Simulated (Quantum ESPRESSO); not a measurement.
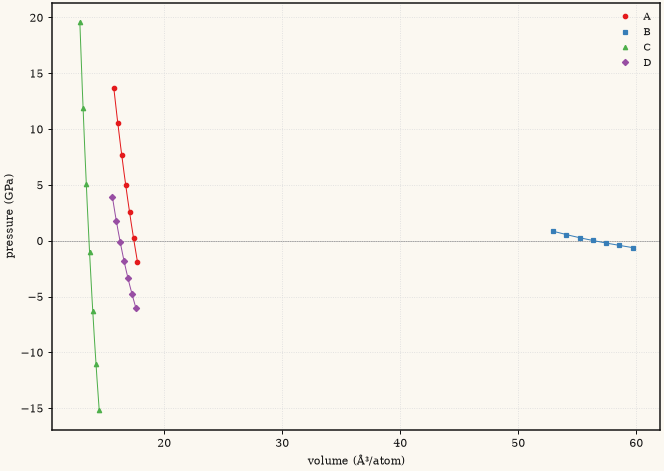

Plotted: pressure against volume, with one curve for each element, for Al, Rh, Sr and Ti (all in space group Fm-3m (No. 225)). The labels are replaced by letters.

Method: plane-wave DFT, no spin polarisation; energies at scaled volumes of the given cell, shape and fractions fixed, counted from the fit's minimum, third-order Birch-Murnaghan fit (Quantum ESPRESSO 7.5). Level: r2SCAN.

- occupations: Fermi–Dirac
- smearing width: 0.05 eV
- potentials: SG15 PBE 1.2

Question: Which letter stands for which compound?

Answer: A: Ti; B: Sr; C: Rh; D: Al.

Note: coarse k mesh (Ti, Al); coarse mesh (Sr, Rh); potentials made for another functional.

Time and hardware: 4 timed runs behind this (r2SCAN equation of state) needed 3.8 to 14 min of wall time each, on 2 MPI ranks of AMD EPYC 9R45 (Zen 5) or Arm Neoverse V2. The hosts were shared, so the times are rough.
